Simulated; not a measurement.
## CoSi2: a changed input and its effect

System: CoSi2 (Fm-3m, 3 atoms in the cell).
Method of run A: DFT PBE, scalar-relativistic, plane waves, PAW, no spin polarisation.

The structure derives from an entry of the Crystallography Open Database. Text and figures count atoms from 1; the logs count them from 0 in places.

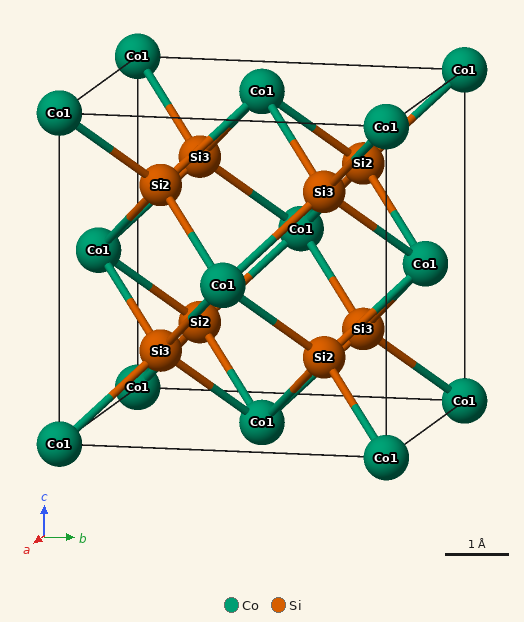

The structure as given in the input (ball-and-stick view of the cell 4 times as large as that of the calculation, set on its symmetry axes, seen slightly off an axis; atoms are numbered from 1 in the order of the input). Near neighbours in the crystal (not all of them lie inside the picture): Co has 8 Si at 2.31 Å; Si has 4 Co at 2.31 Å.

### Input, run A
```yaml
crystal:
  lattice:
    - [0.0, 2.6711869206, 2.6711869206]
    - [2.6711869206, 0.0, 2.6711869206]
    - [2.6711869206, 2.6711869206, 0.0]
  atoms:
    - { symbol: Co, position: [0.0, 0.0, 0.0] }
    - { symbol: Si, position: [0.25, 0.25, 0.25] }
    - { symbol: Si, position: [0.75, 0.75, 0.75] }
basis:
  ecutwfc: 420
kpoints:
  mp_grid: { grid: [14, 14, 14] }
hamiltonian:
  xc: pbe
scf:
  occupations: { method: gaussian, width: 0.1 }
output:
  forces: true
  stress: true
  eigenvalues: true
relax:
  adjacent_minimum: "off"
  f_tol: 0.008
  max_steps: 50
  cell: { stress_tol: 0.08, p_target: 1.0 }
```

Command:
```bash
dft run input.yaml --threads 1 --pin off --max-ram 1331MiB --backend cpu --events-out ev --progress --plain --runs-dir out
```

Hardware: 1 thread of an Arm (aarch64) CPU, shared host.

### Output, shortened to warnings, some set-up lines, iterations and results (run A)
```
Basis set: ecut = 420 eV, 725 PW (Γ), exchange–correlation on 54×54×54 points (8 copies of the dense FFT grid, shifted against one another)
Symmetry: 48 space group operations
k-points: 104 of 2744
Initial density: superposition of atomic densities (neutral atoms: chi_scale 0, normalization atom), corrected by the library's trained network
[...]
SCF iter   1: F=—  HF=-6399.177070 eV  |F-HF|=—  |Δ(HF+E_count)|=         —  Δρ=6.69e-3  dr2=1.69e-2  ethr=1.77e-3  ⟨swp⟩=5.1  Hψ=9091  notcnv=0
SCF iter   2: F=—  HF=-6399.176176 eV  |F-HF|=—  |Δ(HF+E_count)|=   8.95e-4  Δρ=3.39e-3  dr2=5.40e-3  ethr=6.76e-5  ⟨swp⟩=1.0  Hψ=2601  notcnv=0
SCF iter   3: F=—  HF=-6399.175939 eV  |F-HF|=—  |Δ(HF+E_count)|=   2.36e-4  Δρ=8.75e-4  dr2=2.16e-4  ethr=2.16e-5  ⟨swp⟩=1.7  Hψ=2169  notcnv=0
SCF iter   4: F=—  HF=-6399.176008 eV  |F-HF|=—  |Δ(HF+E_count)|=   6.87e-5  Δρ=3.73e-4  dr2=4.77e-5  ethr=8.65e-7  ⟨swp⟩=2.6  Hψ=2993  notcnv=0
SCF iter   5: F=—  HF=-6399.176007 eV  |F-HF|=—  |Δ(HF+E_count)|=   1.20e-6  Δρ=1.04e-4  dr2=5.15e-6  ethr=1.91e-7  ⟨swp⟩=2.5  Hψ=2471  notcnv=0
[... 24 lines ...]
SCF iter   4: F=—  HF=-6399.177434 eV  |F-HF|=—  |Δ(HF+E_count)|=    0.00e0  Δρ=6.16e-7  dr2=9.71e-11  ethr=8.98e-12  ⟨swp⟩=2.4  Hψ=2581  notcnv=0
SCF iter   5: F=-6399.177434 eV  HF=-6399.177434 eV  |F-HF|=1.09e-11  |Δ(HF+E_count)|=  1.02e-10  Δρ=1.96e-7  dr2=1.83e-11  ethr=1.00e-12  ⟨swp⟩=2.5  Hψ=2905  notcnv=0
SCF iter   6: F=-6399.177434 eV  HF=-6399.177434 eV  |F-HF|=0.00e0  |Δ(HF+E_count)|=  1.46e-11  Δρ=6.76e-8  dr2=1.77e-12  ethr=1.00e-12  ⟨swp⟩=3.0  Hψ=5674  notcnv=0
SCF 4 converged in 6 iterations: F = -6399.177434 eV  dr2 = 1.77e-12
relax step   4: F+E_penalty+E_count = -6399.17743444 eV  Δ(F+E_penalty+E_count) = -7.508e-5 eV  max|allowed force component| = 2.560e-16 eV/Å  Δτ_max = 0.0000 Å  P = +1.006 …
basis re-selected at this cell: Δ(F+E_penalty+E_count) = -7.508e-5 eV, ΔP = +0.003 GPa vs the last step (what re-selecting the basis moved, of the pressure what is left beyond the Pulay correction that the steps carried, after the strain that the cell walked since its last selection, with what the …
SCF converged after 6 iterations
Free energy (F): -6399.177434 eV
Harris-Foulkes:  -6399.177434 eV  (|F-HF|=0.00e0)
Internal energy: -6399.172299 eV  (E = F + TS)
E sigma→0 (E₀):  -6399.174866 eV
Entropy (-TS):   -0.005136 eV (-1.712 meV/atom)
Fermi energy:    12.952616 eV
--- Per-component energies (eV) ---
  E_band       = -283.016279
  E_kinetic    = 547.819697
  E_local      = -4092.268235  (includes V_loc(G=0)·N_el)
  E_nonlocal   = 501.267881
  E_hartree    = 1780.797665
  E_xc         = -274.210023
  E_vxc        = -305.402985  (∫ρ·V_xc dr)
  E_paw        = -2541.479453  (= ΣΔE_a)
  E_vpaw       = -496.028081  (= ΣTr[D̂ρ^β])
  E_aug_tail   = 0.000124  (compensation charges beyond the density's cutoff)
  E_ewald      = -2321.099955
  E_smearing   = -0.005136  (= −TS)
  E_closure    = -0.000000  (closes the sum)
  Σ components = -6399.177434   (vs F -6399.177434, Δ=0.00e0)
--- Forces (eV/Å), atoms counted from 1 ---
  atom   1  Co    -0.00000000     0.00000000     0.00000000
  atom   2  Si     0.00000000     0.00000000     0.00000000
  atom   3  Si    -0.00000000    -0.00000000    -0.00000000
  max |Σ_I F_I| component: 1.02e-16 eV/Å
--- Stress (GPa, compression-positive) ---
        1.006229      -0.000000       0.000000
        0.000000       1.006229      -0.000000
        0.000000      -0.000000       1.006229
  P = ⅓ Tr σ = 1.0062 GPa (10.062 kbar)
--- Relaxed structure (3 steps of the walk, 3 accepted, 1 SCFs on fresh bases) ---
  F+E_penalty+E_count = -6399.17743444 eV   max|allowed force component| = 2.560e-16 eV/Å   (the final SCF, on the basis selected at the relaxed cell)
  cell:  # Å, volume = 38.2819 Å³
    - [1.8391108431232515e-34, 2.6749846191820006, 2.6749846191820006]
    - [2.6749846191820006, 2.921877400113565e-34, 2.6749846191820006]
    - [2.6749846191820006, 2.6749846191820006, 2.6113781668589895e-34]
  atoms:
    - { symbol: Co, position: [-2.2485923306329847e-34, 2.011387823414308e-34, 1.8439677556544237e-34] }
[...]
```

For run B the input was changed thus:
```diff
-basis:
-  ecutwfc: 420
-  xc: pbe
+  xc: r2scan
+  mixing: { preconditioner: none }
-  f_tol: 0.008
+  f_tol: 0.05
+  max_displacement: 0.05
```

Predict how the results change.

The total energies belong to different methods, so their difference says nothing on which is more stable or more accurate. The volume per atom goes from 12.76 to 12.45 Å³. The functional changes from PBE to r2SCAN. The SCF takes 25 iterations over all geometry steps against 26.

### Output, shortened to warnings, some set-up lines, iterations and results (run B)
```
Basis set: ecut = 500 eV, 941 PW (Γ), exchange–correlation on 120×120×120 points (64 copies of the dense FFT grid, shifted against one another)
Symmetry: 48 space group operations
k-points: 104 of 2744
Initial density: superposition of atomic densities (neutral atoms: chi_scale 0, normalization atom), corrected by the library's trained network
[...]
SCF iter   1: F=—  HF=-6410.814498 eV  |F-HF|=—  |Δ(HF+E_count)|=         —  Δρ=1.70e-2  dr2=8.55e-2  dr2_τ=6.61e-2  ethr=1.77e-3  ⟨swp⟩=5.4  Hψ=9355  notcnv=0
SCF iter   2: F=—  HF=-6410.965274 eV  |F-HF|=—  |Δ(HF+E_count)|=   1.51e-1  Δρ=5.09e-2  dr2=7.25e-1  dr2_τ=5.92e-3  ethr=3.42e-4  ⟨swp⟩=2.3  Hψ=4301  notcnv=0  defer=41  …
SCF iter   3: F=—  HF=-6410.890940 eV  |F-HF|=—  |Δ(HF+E_count)|=   7.43e-2  Δρ=8.92e-3  dr2=2.10e-2  dr2_τ=3.65e-4  ethr=3.42e-4  ⟨swp⟩=3.0  Hψ=3614  notcnv=0  defer=41
SCF iter   4: F=—  HF=-6410.890524 eV  |F-HF|=—  |Δ(HF+E_count)|=   4.16e-4  Δρ=2.31e-3  dr2=1.20e-3  dr2_τ=8.77e-5  ethr=8.41e-5  ⟨swp⟩=1.0  Hψ=2602  notcnv=0  defer=39
SCF iter   5: F=—  HF=-6410.891021 eV  |F-HF|=—  |Δ(HF+E_count)|=   4.96e-4  Δρ=4.25e-4  dr2=4.97e-5  dr2_τ=1.97e-6  ethr=4.79e-6  ⟨swp⟩=2.3  Hψ=2539  notcnv=0  defer=39
[... 23 lines ...]
SCF iter   4: F=—  HF=-6410.895770 eV  |F-HF|=—  |Δ(HF+E_count)|=   9.45e-7  Δρ=5.17e-6  dr2=2.91e-9  dr2_τ=1.85e-9  ethr=4.68e-10  ⟨swp⟩=3.0  Hψ=3398  notcnv=0
SCF iter   5: F=—  HF=-6410.895770 eV  |F-HF|=—  |Δ(HF+E_count)|=   2.54e-9  Δρ=8.13e-7  dr2=1.08e-10  dr2_τ=1.29e-10  ethr=1.16e-11  ⟨swp⟩=2.0  Hψ=3052  notcnv=0
SCF iter   6: F=-6410.895770 eV  HF=-6410.895770 eV  |F-HF|=1.55e-11  |Δ(HF+E_count)|=  8.64e-11  Δρ=3.07e-7  dr2=5.47e-12  dr2_τ=5.76e-12  ethr=1.00e-12  ⟨swp⟩=4.6  Hψ=5997  …
SCF 4 converged in 6 iterations: F = -6410.895770 eV  dr2 = 5.47e-12
relax step   4: F+E_penalty+E_count = -6410.89576980 eV  Δ(F+E_penalty+E_count) = +2.257e-4 eV  max|allowed force component| = 2.035e-16 eV/Å  Δτ_max = 0.0000 Å  P = +1.054 …
basis re-selected at this cell: Δ(F+E_penalty+E_count) = +2.257e-4 eV, ΔP = -0.005 GPa vs the last step (what re-selecting the basis moved, of the pressure what is left beyond the Pulay correction that the steps carried, after the strain that the cell walked since its last selection, with what the …
SCF converged after 6 iterations
Free energy (F): -6410.895770 eV
Harris-Foulkes:  -6410.895770 eV  (|F-HF|=1.55e-11)
Internal energy: -6410.890956 eV  (E = F + TS)
E sigma→0 (E₀):  -6410.893363 eV
Entropy (-TS):   -0.004814 eV (-1.605 meV/atom)
Fermi energy:    13.261686 eV
--- Per-component energies (eV) ---
  E_band       = -298.877747
  E_kinetic    = 550.955284
  E_local      = -4068.423418  (includes V_loc(G=0)·N_el)
  E_nonlocal   = 501.913373
  E_hartree    = 1776.026112
  E_xc         = -266.193744
  E_vxc        = -338.715724  (∫ρ·V_xc dr)
  E_paw        = -2564.235824  (= ΣΔE_a)
  E_vpaw       = -516.336654  (= ΣTr[D̂ρ^β])
  E_aug_tail   = 0.000042  (compensation charges beyond the density's cutoff)
  E_vtau       = 19.677131  (kinetic-family band-sum trace: ∫τ·v_τ [+ j·A + Jᵃ·Aᵃ] dr)
  E_ewald      = -2340.484709
  E_core_change = -0.448072  (= ΣΔE_core)
  E_smearing   = -0.004814  (= −TS)
  E_closure    = 0.000000  (closes the sum)
  Σ components = -6410.895770   (vs F -6410.895770, Δ=0.00e0)
--- Forces (eV/Å), atoms counted from 1 ---
  atom   1  Co    -0.00000000     0.00000000    -0.00000000
  atom   2  Si     0.00000000     0.00000000     0.00000000
  atom   3  Si    -0.00000000    -0.00000000    -0.00000000
  max |Σ_I F_I| component: 8.33e-17 eV/Å
--- Stress (GPa, compression-positive) ---
        1.053692      -0.000000       0.000000
        0.000000       1.053692      -0.000000
        0.000000      -0.000000       1.053692
  P = ⅓ Tr σ = 1.0537 GPa (10.537 kbar)
--- Relaxed structure (3 steps of the walk, 3 accepted, 1 SCFs on fresh bases) ---
  F+E_penalty+E_count = -6410.89576980 eV   max|allowed force component| = 2.035e-16 eV/Å   (the final SCF, on the basis selected at the relaxed cell)
  cell:  # Å, volume = 37.3386 Å³
    - [8.757670681539292e-35, 2.6528294139314115, 2.6528294139314115]
    - [2.6528294139314115, 1.8311493243218523e-34, 2.6528294139314115]
    - [2.6528294139314115, 2.6528294139314115, 9.553822561679232e-35]
  atoms:
[...]
```

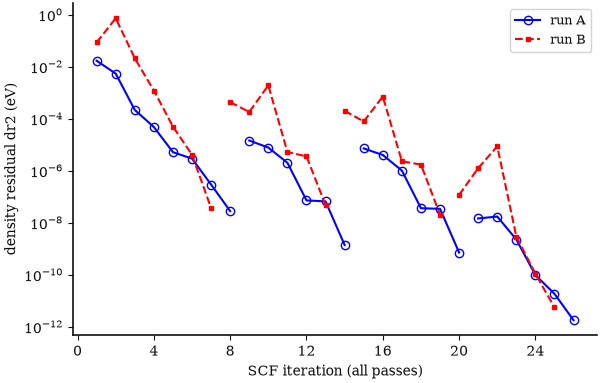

Convergence of the two runs: density residual dr2 against the SCF iteration. A break in a curve parts two SCF passes. Run A takes 26 iterations in all, and run B takes 25.

### The two runs side by side

| quantity | run A | run B |
| --- | --- | --- |
| outcome | converged | converged |
| free energy per atom (eV) | −2133.0591 | −2136.9653 |
| energy per atom, smearing taken to zero (eV) | −2133.0583 | −2136.9645 |
| gap on the mesh (eV) | 0.00 | 0.00 |
| pressure (GPa) | 1.01 | 1.05 |
| volume per atom (Å³) | 12.76 | 12.45 |
| largest force (eV/Å) | 0.000 | 0.000 |
| SCF iterations | 26 | 25 |
| irreducible k-points | 104 | 104 |
| wall time (shared host) | 28 s | 62 s |

For both runs: The run has no spin polarisation, so a magnetic state may lie lower.
